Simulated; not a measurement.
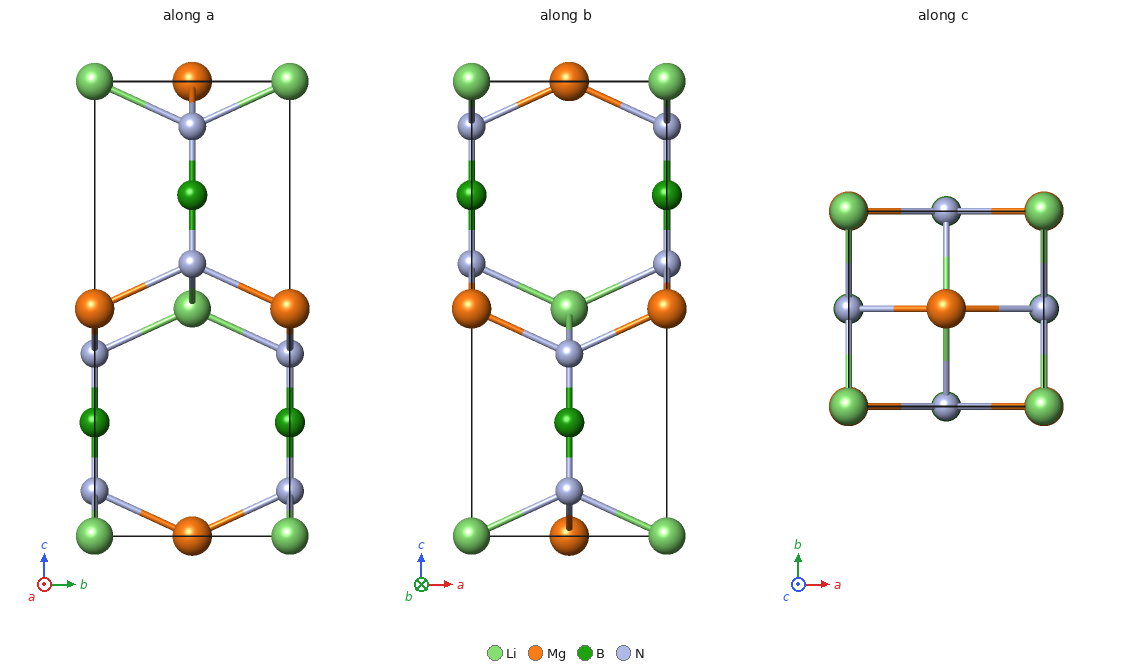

Figure: ball-and-stick view along the a axis, along the b axis and along the c axis. Lines trace the edges of the conventional unit cell.

The cell measures a = 3.819 Å, b = 3.819 Å, c = 8.887 Å, α = 90.00°, β = 90.00°, γ = 90.00°.

The composition is LiMgBN$_{2}$.

### State the lattice type.

Body-centred tetragonal.

### State the space group and its number.

I-4m2 (No. 119), with Li on 2a, Mg on 2b, B on 2d and N on 4f.

### What are the neighbours of Li?

Four N at about 2.1 Å.

### How do the bonded atoms link up through the crystal?

The bonds build a three-dimensional framework.

It goes back to a structure listed in the Materials Project. Earlier steps of the study may have refined or changed the cell and positions. It was set up as input for a calculation with the program.

Cost: the PBE relaxation behind this (5 atoms in its input) lasted 0.4 s of wall time on one thread (processor not recorded). The program was a development build.
